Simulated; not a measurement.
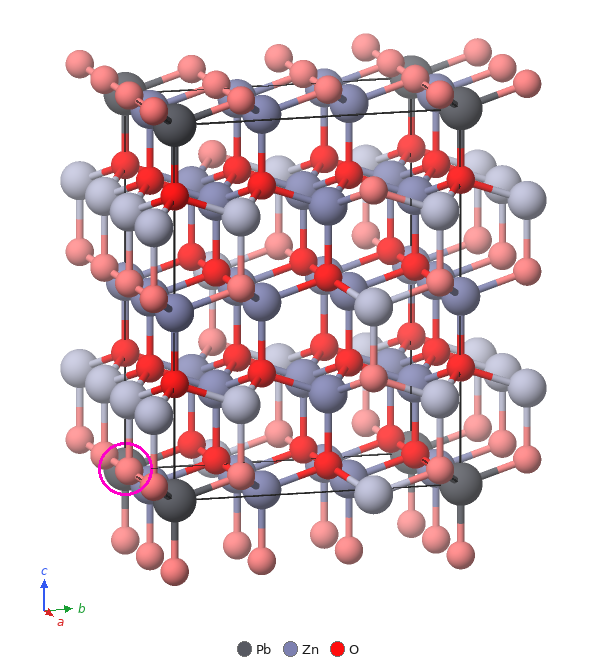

Drawn in the ball-and-stick manner and seen slightly off an axis. Lines trace the edges of the cell (the run's own, in a reduced setting). Outside the box, the atoms bonded to those within are drawn, in fainter colours.

The composition is Zn23PbO24.

To which atoms is each Zn bonded?

Answer. Each Zn has four O in a tetrahedral arrangement.

How far does the bonding extend?

Answer. The bonds build a three-dimensional framework.

Origin of the cell: a structure listed in the Materials Project, repeated into a supercell with a point defect put in. Earlier steps of the study may have refined or changed the cell and positions. A calculation with the program used it as input.

At this level of theory the cell isn't at rest (compressed, at 11 GPa and force components up to 4.2 eV/Å), so its distances can differ from those at equilibrium, the more so the softer the solid.

Run time: the run behind this (48 atoms in its input) took 64 s of wall time on 4 threads of Arm Neoverse V2. The host was shared, so the time is rough. The program was a development build.
